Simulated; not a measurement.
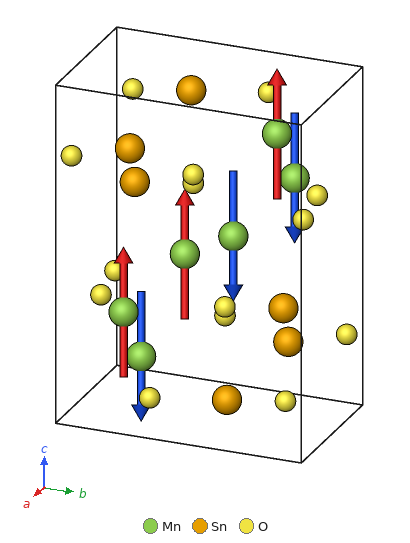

Structure drawing (spheres-only), viewed slightly off an axis. The cell (the run's own, in a reduced setting) is outlined; an atom on or near a face, edge or corner is repeated at each equivalent position. Arrows are the site magnetic moments above 0.25 μB (those induced on non-metal atoms are left out); longer means larger, and red and blue are up and down (without spin-orbit coupling the axis itself is arbitrary).

This is the lowest state found for MnSnO₃. Method used: unnamed code, DFT, PAW plane waves, PBE. It ran with a 420 eV plane-wave basis, k-points about 0.36 Å⁻¹ apart, Fermi-Dirac smearing of 0.1 eV, collinear spins.

### How are the moments ordered?

Antiferromagnetic (within this cell). Site moments: 2 Mn +4.0 μB and 2 Mn −4.0 μB. The net spin moment of the whole cell is 0.0 μB.

About the cell: it is a structure as deposited in the Crystallography Open Database, scaled to 97.8 % of the listed volume, and it is unrelaxed. It was run through an electronic-structure code as a DFT input.

At this level of theory the cell isn't at rest (compressed, at 10 GPa), so its distances can differ from those at equilibrium, the more so the softer the solid, and its magnetic state may change on relaxation.

The run behind this (20 atoms in its input) took 64 s (wall time) on 4 threads (processor not recorded). The program was a development build.
